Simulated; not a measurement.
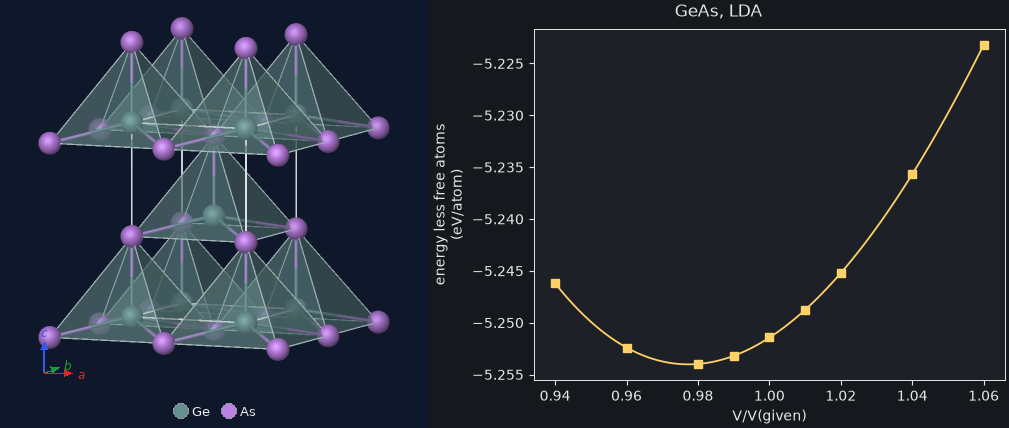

The figure shows the energy less free atoms against V/V(given) for GeAs, space group I4mm (No. 107). The conventional cell is drawn beside the plot.

Starting cell:
```cif
data_structure
_symmetry_space_group_name_H-M 'P 1'
_symmetry_Int_Tables_number 1
_cell_length_a 3.9248
_cell_length_b 3.9248
_cell_length_c 3.9248
_cell_angle_alpha 123.505
_cell_angle_beta 123.505
_cell_angle_gamma 84.029
_cell_volume 40.24
loop_
_atom_site_label
_atom_site_type_symbol
_atom_site_fract_x
_atom_site_fract_y
_atom_site_fract_z
_atom_site_occupancy
Ge1 Ge 0.00000 0.00000 0.00000 1
As1 As 0.41400 0.41400 0.00000 1
```

Computed with an electronic-structure code: periodic Kohn-Sham DFT of a crystal at fixed atoms, scaled to the stated factor times the given cell; pressure positive in compression, energy less spherical unpolarised free atoms. Level: LDA.

- method: all-electron LAPW
- relativity: scalar
- k mesh: 14×14×14
- occupations: Fermi–Dirac
- smearing width: 0.05 eV
- basis error target: 0.5 (meV/atom)
- nucleus: Gaussian

V(given) is 20.12 Å³/atom.

From this curve and the settings, what does the calculation give for the pressure at the same points?

The pressure falls from 3.490 GPa at V/V(given) 0.94 to −5.507 GPa at 1.06, and changes sign near 0.98.

```tsv
V/V(given)	pressure (GPa)
0.94	3.490
0.96	1.521
0.98	-0.227
0.99	-1.027
1.00	-1.781
1.01	-2.493
1.02	-3.166
1.04	-4.402
1.06	-5.507
```

Limits of the calculation: the atomic fractions, and in a volume scan the shape, are frozen while scaling, which makes layered, chain and framework solids too stiff.

Cost: 9 timed runs behind this (inputs of 2 atoms) needed 64 to 72 s of wall time each (median 67 s), on one thread of Intel Xeon 6975P-C (Granite Rapids). Launch command: `dft run input.yaml --threads 1 --pin off --max-ram 3072MiB --backend cpu --events-out ev --progress --plain --runs-dir out`. The hosts were shared, and the program was a development build.
